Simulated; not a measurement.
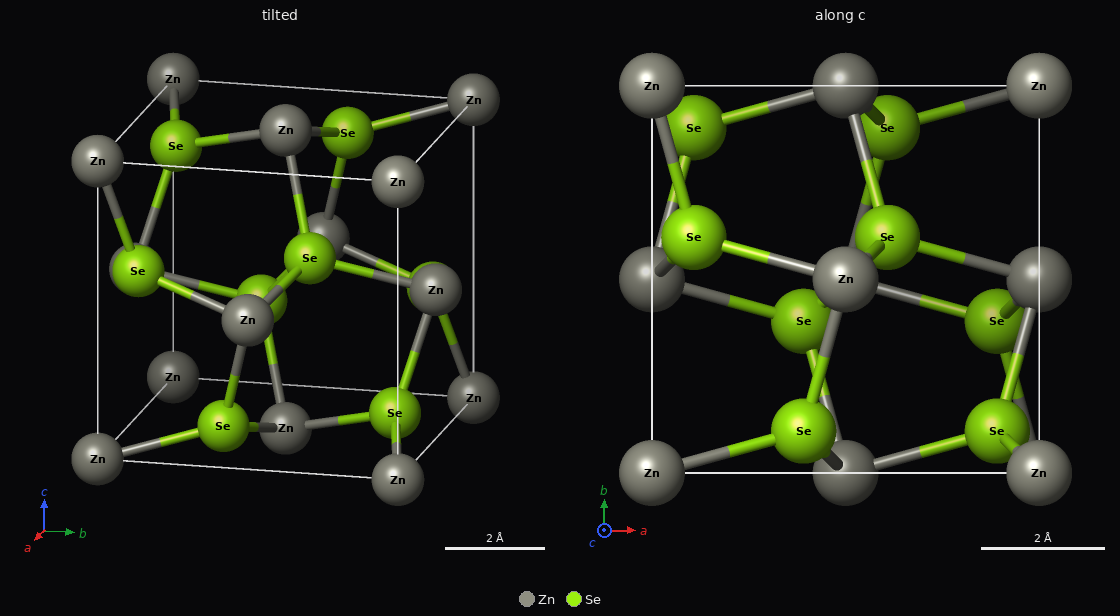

We look at a ball-and-stick model of the crystal slightly off an axis and along the c axis. Atoms at the boundary of the conventional unit cell (the box) are drawn once for each face, edge or corner they touch.

ZnSe₂, pyrite, space group Pa-3 (No. 205), a = 6.308 Å, b = 6.308 Å, c = 6.308 Å, α = 90.00°, β = 90.00°, γ = 90.00°. The structure was taken from a structure listed in the Materials Project. Earlier steps of the study may have refined or changed the cell and positions. A calculation with the program used it as input.

This one geometry was computed with an electronic-structure code (DFT, plane waves, PAW) at five levels of theory: PBE, r2SCAN, PBE with spin-orbit coupling, HSE06 and PBE0. It was relaxed beforehand with r2SCAN.

Question: Which level gives the highest pressure at this volume, and what does that say about its equilibrium volume?

Answer: Highest: PBE (1.9 GPa) and PBE with spin-orbit coupling (2.0 GPa), which points to the largest equilibrium volume. Lowest, with the smallest volume: r2SCAN (0.0 GPa), HSE06 (0.2 GPa) and PBE0 (0.1 GPa). Levels within 0.5 GPa of each other can't be told apart.

Question: How does the band gap change with the level of theory?

Answer: PBE with spin-orbit coupling: a gap of 0.74 eV, indirect; PBE: a gap of 0.76 eV, indirect; r2SCAN: a gap of 1.15 eV, indirect; HSE06: a gap of 1.69 eV, indirect; PBE0: a gap of 2.31 eV, indirect.

Question: Collect the results in a table.

Answer:
| level | cutoff (eV) | k-mesh of the run's cell | gap (eV) | pressure (GPa) |
| --- | --- | --- | --- | --- |
| PBE | 420 | 4×4×4 | 0.76 | 1.9 |
| r2SCAN | 500 | 4×4×4 | 1.15 | 0.0 |
| PBE with spin-orbit coupling | 420 | 4×4×4 | 0.74 | 2.0 |
| HSE06 | 420 | 2×2×2 | 1.69 | 0.2 |
| PBE0 | 420 | 2×2×2 | 2.31 | 0.1 |

Gaps are taken on the k-mesh, the band path or extra points of each run.

Run times: 5 timed runs behind this (inputs of 12 atoms) needed 6.1 to 49 s of wall time each (median 15 s), on one NVIDIA H100 GPU, with 2 threads of AMD EPYC 7R13 (Zen 3). Of these: r2SCAN single point, 6.1 s; PBE band structure, 7.8 s; PBE0 single point, 43 s; HSE06 single point, 49 s. This isn't a like-for-like benchmark. The hosts were shared, and the program was a development build.
